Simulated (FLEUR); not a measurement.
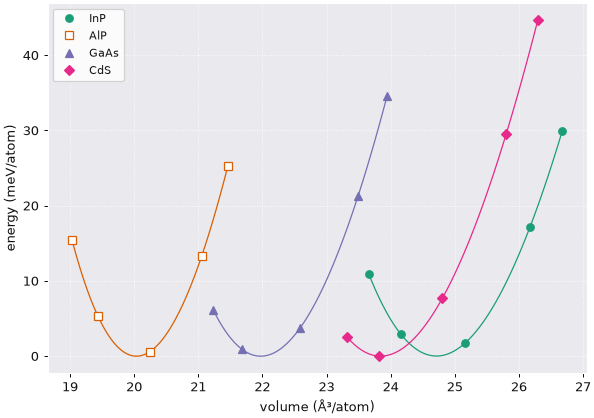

The picture above shows the energy against volume, with one curve for each compound, for AlP, CdS, GaAs and InP (all in space group F-43m (No. 216)).

Method: all-electron LAPW DFT, no spin polarisation; energies at scaled volumes of the given cell, shape and fractions fixed, counted from the fit's minimum, third-order Birch-Murnaghan fit (FLEUR MaX-R8.1 (later development tree)). Level: LDA.

```
       setting         value
        k mesh         8×8×8
   occupations   Fermi–Dirac
smearing width       0.05 eV
    potentials  all electron
```

Order the curves by fitted equilibrium volume, smallest first.

AlP 20.036, GaAs 21.974, CdS 23.843, InP 24.715 Å³/atom.

Order the curves by fitted bulk modulus, smallest first.

CdS 68.2, InP 71.3, GaAs 73.9, AlP 89.9 GPa.

The computed values:

InP:
```tsv
volume (Å³/atom)	energy (meV/atom)
23.66	10.96
24.16	2.90
25.17	1.78
26.17	17.18
26.68	29.97
```

AlP:
```tsv
volume (Å³/atom)	energy (meV/atom)
19.03	15.45
19.44	5.31
20.25	0.60
21.06	13.36
21.46	25.24
```

GaAs:
```tsv
volume (Å³/atom)	energy (meV/atom)
21.23	6.13
21.69	0.90
22.59	3.76
23.49	21.32
23.95	34.59
```

CdS:
```tsv
volume (Å³/atom)	energy (meV/atom)
23.32	2.55
23.82	0.01
24.81	7.71
25.80	29.49
26.30	44.71
```
